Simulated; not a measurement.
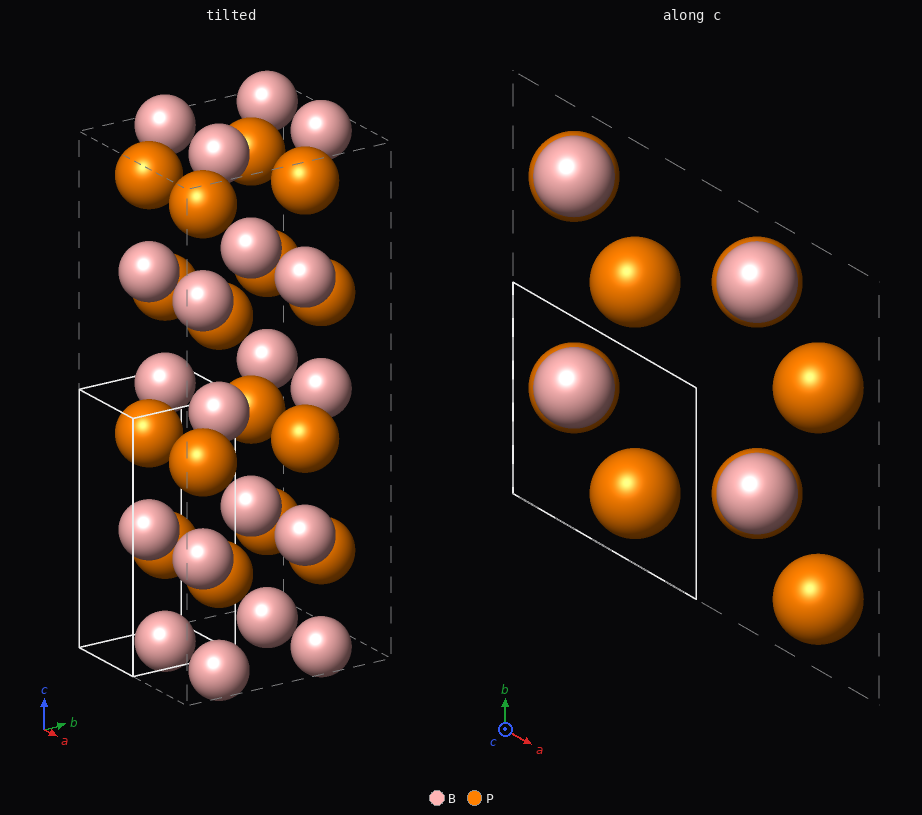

This spheres-only model is shown slightly off an axis and along the c axis. A 2×2×2 array of cells is drawn; the conventional unit cell has the solid edges. Cell: a = 3.114 Å, b = 3.114 Å, c = 5.170 Å, α = 90.00°, β = 90.00°, γ = 120.00°.

The formula is BP. Space group: P6_3mc (No. 186). Lattice: primitive hexagonal. It belongs to the family called wurtzite. In the cell are 2 B, 2 P, which makes 2 formula units. B bonds to four P in a tetrahedral arrangement at about 1.9 Å. The neighbours of P are four B in a tetrahedral arrangement at about 1.9 Å.

The model was built from a structure listed in the Materials Project. It was relaxed with DFT LDA, scalar-relativistic, plane waves, PAW under a constraint or pressure on the cell, so some stress remains.

At this level of theory the cell isn't at rest (compressed, at 8 GPa), so its distances can differ from those at equilibrium, the more so the softer the solid.

Time and hardware: the LDA cell relaxation behind this (4 atoms in its input) needed 26 s (wall time) on one thread of Intel Xeon Platinum 8488C (Sapphire Rapids), with a peak memory of 0.4 GiB. The host was shared, and the program was a development build.
